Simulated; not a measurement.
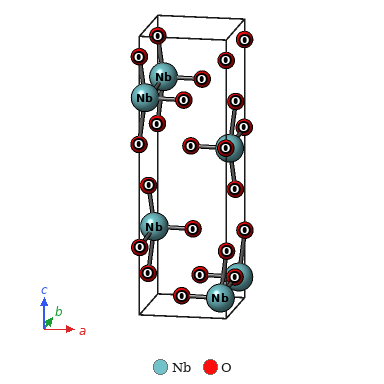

System: Nb₂O₅, space group C2/m (No. 12). The picture shows the cell.

The given structure:
```xyz
14
Lattice="0.0536 0.0000 -3.9824 0.0000 3.8239 0.0000 12.8949 0.0000 0.0154" Properties=species:S:1:pos:R:3 pbc="T T T"
Nb   10.0674    0.0000   -0.2529
Nb    3.6199    1.9119   -0.2606
Nb    0.9933    0.0000   -3.7164
Nb    7.4408    1.9119   -3.7087
O    10.0598    0.0000   -2.0272
O     3.6124    1.9119   -2.0349
O     1.0009    0.0000   -1.9420
O     7.4483    1.9119   -1.9343
O    12.0046    0.0000   -3.9681
O     5.5571    1.9119   -3.9758
O     7.9398    0.0000   -3.9572
O     1.4923    1.9119   -3.9648
O     3.1209    0.0000   -0.0121
O     9.5684    1.9119   -0.0044
```

Calculation: rigid slide of a crystal across a plane by tilting cell vector c, one fault a cell, unrelaxed, by plane-wave density functional theory with PAW datasets, free energies less that of the undisturbed cell; scalar-relativistic. Level: r2SCAN, no spin polarisation.

- wave cutoff: 500 eV
- k mesh: 6×6×2
- occupations: Gaussian
- smearing width: 0.05 eV
- k shift: (0, 0, 0) (mesh steps)
- start: relaxed
- height of the cut: 0 (fraction of cell vector c)
- slip vector: (1, -1) (multiples of cell vectors a and b)

What does the calculation give for the fault energy and shear traction against slip? The slip takes the values 0.0000, 0.0833, 0.1667, 0.2500, 0.3333, 0.4167, 0.5000, 0.5833, 0.6667, 0.7500, 0.8333, 0.9167.

The highest fault energy among the points, a lower bound to the barrier to rigid slip along this vector, is 3560 mJ/m² at slip 0.583; no local minimum, hence no metastable fault, shows among the points. The shear traction goes from 0.00 GPa at slip 0.0000 to −12.93 GPa at 0.9167, not monotonically, with a high of 22.39 GPa at 0.2500 and a low of −24.65 GPa at 0.8333. The spacing at cut is 1.89 Å.

```
slip (fraction of the slip vector)  fault energy (mJ/m²)  shear traction (GPa)
                            0.0000                   0.0                  0.00
                            0.0833                 198.0                  8.55
                            0.1667                 824.1                 18.68
                            0.2500                1814.1                 22.39
                            0.3333                2719.5                 16.05
                            0.4167                3283.9                  8.80
                            0.5000                3554.9                  3.08
                            0.5833                3556.5                 -3.36
                            0.6667                3192.6                -13.09
                            0.7500                2336.0                -23.52
                            0.8333                1175.6                -24.65
                            0.9167                 275.6                -12.93
```

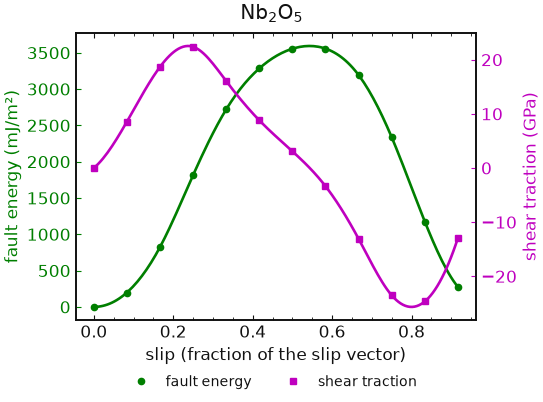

Time and hardware: 12 of the runs behind this (r2SCAN single point; inputs of 14 atoms) needed 11 to 27 s of wall time each (median 22 s), on 2 threads of Intel Xeon 6975P-C (Granite Rapids). Launch command: `dft run input.yaml --threads 2 --pin off --max-ram 5120MiB --backend cpu --events-out ev --progress --plain --runs-dir out`. The hosts were shared with other jobs. The program was a development build.
